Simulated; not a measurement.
# Calculations on Ga9As8

### Relaxation

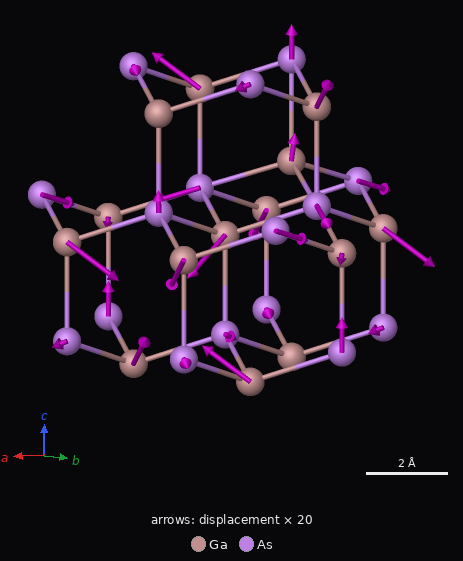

A relaxation of a defect cell of composition Ga9As8. The starting structure is drawn; purple arrows show the displacements, 20 times their true length.

The picture is a ball-and-stick view of the atoms within 5.0 Å of the atom that moves most (axes of the conventional cell (3 times the calculation's cell)), seen from a free direction. Lengths and directions refer to the drawn axes.

It is an interstitial Ga in F-43m GaAs. The run prepares the start of a later molecular dynamics calculation, from a guessed geometry.

All numbers below come from an electronic-structure code, DFT PBE, scalar-relativistic, plane waves, PAW.

The input:
```yaml
accuracy: low
crystal:
  lattice:
    - [0.0, 5.750182, 5.750182]
    - [5.750182, 0.0, 5.750182]
    - [5.750182, 5.750182, 0.0]
  atoms:
    - { symbol: Ga, position: [0.0, 0.0, 0.0] }
    - { symbol: As, position: [0.125, 0.125, 0.125] }
    - { symbol: Ga, position: [0.0, 0.0, 0.5] }
    - { symbol: As, position: [0.125, 0.125, 0.625] }
    - { symbol: Ga, position: [0.0, 0.5, 0.0] }
    - { symbol: As, position: [0.125, 0.625, 0.125] }
    - { symbol: Ga, position: [0.0, 0.5, 0.5] }
    - { symbol: As, position: [0.125, 0.625, 0.625] }
    - { symbol: Ga, position: [0.5, 0.0, 0.0] }
    - { symbol: As, position: [0.625, 0.125, 0.125] }
    - { symbol: Ga, position: [0.5, 0.0, 0.5] }
    - { symbol: As, position: [0.625, 0.125, 0.625] }
    - { symbol: Ga, position: [0.5, 0.5, 0.0] }
    - { symbol: As, position: [0.625, 0.625, 0.125] }
    - { symbol: Ga, position: [0.5, 0.5, 0.5] }
    - { symbol: As, position: [0.625, 0.625, 0.625] }
    - { symbol: Ga, position: [0.2524385, 0.7542722, 0.2407989] }
basis:
  ecutwfc: 420.0
kpoints:
  mp_grid: { grid: [2, 2, 2] }
hamiltonian:
  xc: pbe
scf:
  occupations: { method: fermi_dirac, width: 0.15 }
  lower_state_search: "off"
relax:
  f_tol: 0.08
  max_steps: 25
  adjacent_minimum: "off"
```

Launched with:
```bash
dft run input.yaml --threads 2 --pin off --max-ram 5120MiB --backend cpu --events-out ev --progress --plain --runs-dir out
```

**What did the optimiser do to the structure, and how much energy did it gain?**

The largest moves, 0.082 Å, are those of Ga1, Ga9 and Ga13. Ga1 goes roughly along [3 1 −1]. Largest moves by element: Ga 0.082 Å, As 0.063 Å. The cell stays as it was. Some distances before and after: As2–Ga17 2.462 → 2.541 Å, As14–Ga17 2.474 → 2.544 Å, As2–Ga9 2.490 → 2.559 Å, As2–Ga3 2.490 → 2.553 Å. Bond angles that change, for instance: As10–Ga9–As12 109.5° → 113.7°, Ga1–As10–Ga11 109.5° → 111.6°, Ga1–As4–Ga3 109.5° → 107.4°. After 2 geometry steps the energy has fallen by 0.324 eV per cell of the calculation. Largest force component: 0.95 eV/Å at the start, 0.038 eV/Å at the end. The run took 18 s on 2 threads of Intel(R) Xeon(R) 6975P-C (Granite Rapids), on a shared host, peak memory 1.1 GiB.

Limits of the set-up: the k-point mesh may be coarse for a cell with partly filled bands; the program's low-accuracy preset was used; the periodic images lie only 8.1 Å apart, so the values are limited by the cell's size.

### Energy conservation

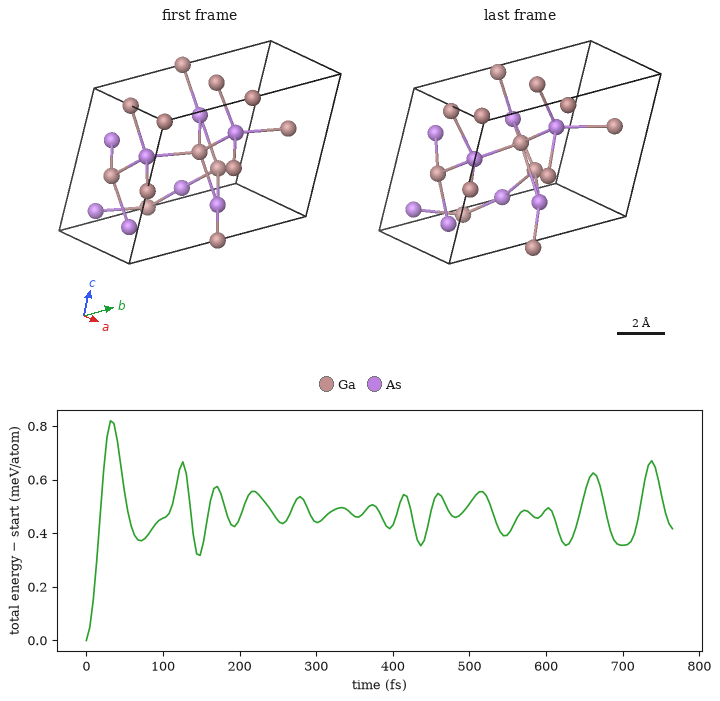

First-principles dynamics of GaAs with an interstitial Ga (17 atoms in the cell), 765 fs long. Style: ball-and-stick. Shown: the reduced simulation cell, slightly off an axis. Bonds to atoms that aren't drawn are left out. Lengths and directions refer to the drawn axes.

Method: DFT PBE, scalar-relativistic, plane waves, PAW. Run with plane-wave cutoff 420 eV; k-point mesh 2 × 2 × 2; Fermi-Dirac smearing 0.15 eV; low-accuracy preset; constant energy (NVE); velocities drawn for 1200 K; time step 4.5 fs.

The input:
```yaml
accuracy: low
crystal:
  lattice:
    - [0.0, 5.750182, 5.750182]
    - [5.750182, 0.0, 5.750182]
    - [5.750182, 5.750182, 0.0]
  atoms:
    - { symbol: Ga, position: [-0.00720707, 0.00712347, -0.00704702] }
    - { symbol: As, position: [0.12175056, 0.13449054, 0.12201044] }
    - { symbol: Ga, position: [-0.00656042, 0.00664125, 0.50647988] }
    - { symbol: As, position: [0.12838566, 0.12403338, 0.62363167] }
    - { symbol: Ga, position: [0.00063067, 0.50105921, -0.00233287] }
    - { symbol: As, position: [0.12190435, 0.62183569, 0.12210157] }
    - { symbol: Ga, position: [-0.00643726, 0.49355401, 0.50635547] }
    - { symbol: As, position: [0.12277725, 0.62276788, 0.63167775] }
    - { symbol: Ga, position: [0.50712834, 0.00712111, -0.00704457] }
    - { symbol: As, position: [0.62356224, 0.12361553, 0.12925863] }
    - { symbol: Ga, position: [0.49979339, -0.0003514, 0.5007688] }
    - { symbol: As, position: [0.62394924, 0.12403582, 0.62363295] }
    - { symbol: Ga, position: [0.50704075, 0.49287598, -0.00695737] }
    - { symbol: As, position: [0.63414848, 0.6218404, 0.12210417] }
    - { symbol: Ga, position: [0.50652438, 0.49355767, 0.50635186] }
    - { symbol: As, position: [0.62402996, 0.62825814, 0.62367947] }
    - { symbol: Ga, position: [0.25101798, 0.75181351, 0.24612806] }
basis:
  ecutwfc: 420.0
kpoints:
  mp_grid: { grid: [2, 2, 2] }
hamiltonian:
  xc: pbe
scf:
  occupations: { method: fermi_dirac, width: 0.15 }
  lower_state_search: "off"
md:
  timestep: 4.5
  n_steps: 170
  ensemble: nve
  temperature: 1200.0
  initial_velocities: maxwell_boltzmann
  seed: 813794
```

Run as
```bash
dft run input.yaml --threads 2 --pin off --max-ram 5120MiB --backend cpu --events-out ev --progress --plain --runs-dir out
```

How well is the energy conserved, and can the run be trusted?

The total energy stays between 0 and 0.82 meV per atom of its start. A straight-line fit has a slope that amounts to +0.0044 meV per atom over 765 fs (under 0.1 % of the mean kinetic energy), and the ripple about it is 0.7 % of the kinetic energy's fluctuation. With a drift under 2 % and a ripple under 7 %, the integration is accurate. The mean temperature in the second half is 570 K (standard deviation 94 K). The first frame carries almost no forces, so kinetic energy first flows into potential energy: the temperature drops from 1200 to 399 K within 40 fs, and without a thermostat its mean stays below the start. The potential energy in the second half lies on average 77.1 meV per atom above the first frame.

Limits of the set-up: the k-point mesh may be coarse for a cell with partly filled bands; the program's low-accuracy preset was used; the periodic images lie only 8.1 Å apart, so the values are limited by the cell's size.

Cost: 17 min on 2 threads of Intel(R) Xeon(R) 6975P-C (Granite Rapids) (shared host), peak memory 1.4 GiB.

### Energy conservation

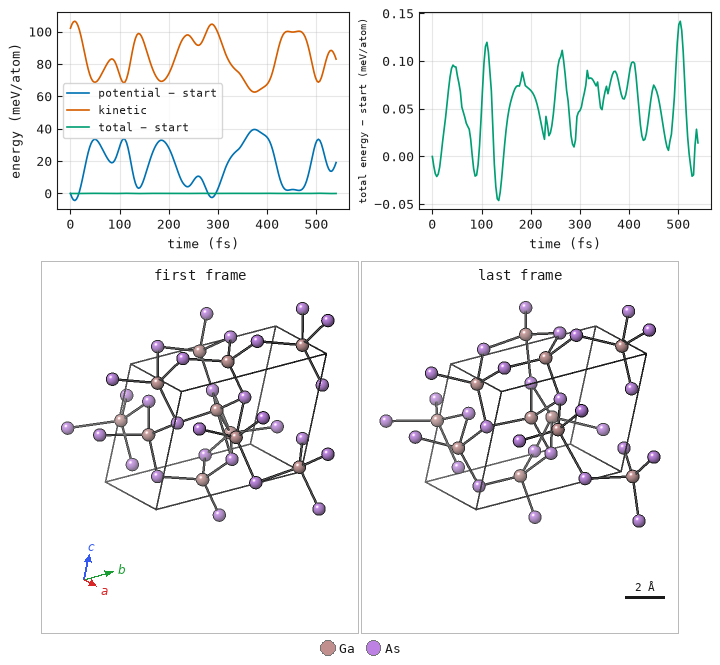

A Born-Oppenheimer molecular dynamics run of GaAs with an interstitial Ga (17 atoms in the cell), 540 fs long. It starts from the last geometry of an earlier run, with fresh velocities. A ball-and-stick model of the reduced simulation cell, seen slightly off an axis. Bonds to atoms that aren't drawn are left out. Lengths and directions refer to the drawn axes.

All numbers below come from DFT PBE, scalar-relativistic, plane waves, PAW. Settings: plane-wave cutoff 420 eV; k-point mesh 2 × 2 × 2; Fermi-Dirac smearing 0.002 eV; low-accuracy preset; constant energy (NVE); velocities drawn for 840 K; time step 3 fs.

Input file:
```yaml
accuracy: low
crystal:
  lattice:
    - [0.0, 5.750182, 5.750182]
    - [5.750182, 0.0, 5.750182]
    - [5.750182, 5.750182, 0.0]
  atoms:
    - { symbol: Ga, position: [-0.02308687, -0.01032701, 0.0360839] }
    - { symbol: As, position: [0.12384026, 0.11769099, 0.13865191] }
    - { symbol: Ga, position: [0.01781354, 0.00915243, 0.52235333] }
    - { symbol: As, position: [0.1089504, 0.14485516, 0.66220953] }
    - { symbol: Ga, position: [0.02161873, 0.47437493, -0.03940698] }
    - { symbol: As, position: [0.15370793, 0.62288009, 0.06402532] }
    - { symbol: Ga, position: [-0.04106613, 0.48786285, 0.44548859] }
    - { symbol: As, position: [0.0814019, 0.60505913, 0.6024288] }
    - { symbol: Ga, position: [0.54474302, -5.865e-05, -0.03396693] }
    - { symbol: As, position: [0.61659133, 0.11750549, 0.15263196] }
    - { symbol: Ga, position: [0.50519464, 0.03192713, 0.50755939] }
    - { symbol: As, position: [0.63956768, 0.16841657, 0.59544484] }
    - { symbol: Ga, position: [0.56417763, 0.47284307, 0.00041899] }
    - { symbol: As, position: [0.65473303, 0.61868627, 0.14662412] }
    - { symbol: Ga, position: [0.43950934, 0.51961505, 0.54626939] }
    - { symbol: As, position: [0.5843712, 0.64262267, 0.64930622] }
    - { symbol: Ga, position: [0.26315526, 0.72841929, 0.24369037] }
basis:
  ecutwfc: 420.0
kpoints:
  mp_grid: { grid: [2, 2, 2] }
hamiltonian:
  xc: pbe
scf:
  occupations: { method: fermi_dirac, width: 0.002 }
  lower_state_search: "off"
  max_iter: 86
md:
  timestep: 3
  n_steps: 180
  ensemble: nve
  temperature: 840.0
  initial_velocities: maxwell_boltzmann
  seed: 700190
```

Run as
```bash
dft run input.yaml --threads 2 --pin off --max-ram 5120MiB --backend cpu --events-out ev --progress --plain --runs-dir out
```

Check the integration.

Answer. The total energy stays between −0.046 and 0.14 meV per atom of its start. A straight-line fit has a slope that amounts to +0.024 meV per atom over 540 fs (under 0.1 % of the mean kinetic energy), and the ripple about it is 0.3 % of the kinetic energy's fluctuation. With a drift under 2 % and a ripple under 7 %, the integration is accurate. The smearing is very narrow for so coarse a k-point mesh, which makes the forces of a metal noisy. Over the second half the temperature averages 691 K (spread ±111 K). The potential energy in the second half lies on average 18.2 meV per atom above the first frame.

Limits of the set-up: the k-point mesh may be coarse for a cell with partly filled bands; the program's low-accuracy preset was used; the periodic images lie only 8.1 Å apart, so the values are limited by the cell's size.

The run took 28 min on 2 threads of Intel(R) Xeon(R) 6975P-C (Granite Rapids), on a shared host, peak memory 1.4 GiB.
